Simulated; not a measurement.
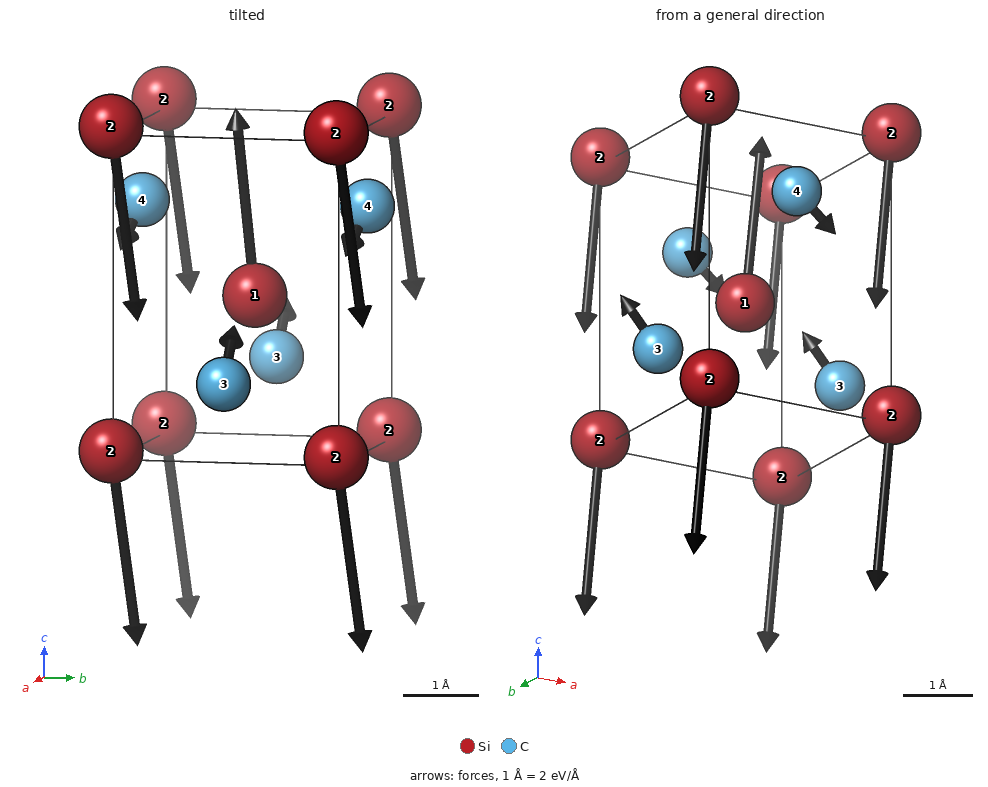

This spheres-only model is shown slightly off an axis and from a general direction. Thin lines show the simulation cell, with boundary atoms drawn in all their periodic places. The arrows are the computed forces on the atoms.

System: SiC. The calculation used DFT PBE, scalar-relativistic, plane waves, PAW, with 420 eV cutoff, 8×8×6 k-mesh, Gaussian smearing of 0.05 eV, no spin polarisation.

> Are the atoms in equilibrium?

No. The atoms still feel forces of up to about 4.5 eV/Å, far above a usual threshold of 0.01 to 0.03 eV/Å.

> What is the average force on each element?

Mean magnitudes: about Si 4.4 eV/Å, C 1.1 eV/Å.

Provenance: a structure as deposited in the Crystallography Open Database. The cell was then strained or its atoms displaced on purpose. It was run through an electronic-structure code as a DFT input.

Timing: the PBE single point behind this (4 atoms in its input) took 8.6 s (wall time) on one thread of Intel Xeon Platinum 8259CL (Skylake/Cascade Lake), with a peak memory of 0.45 GiB. The host was shared with other jobs. The program was a development build.
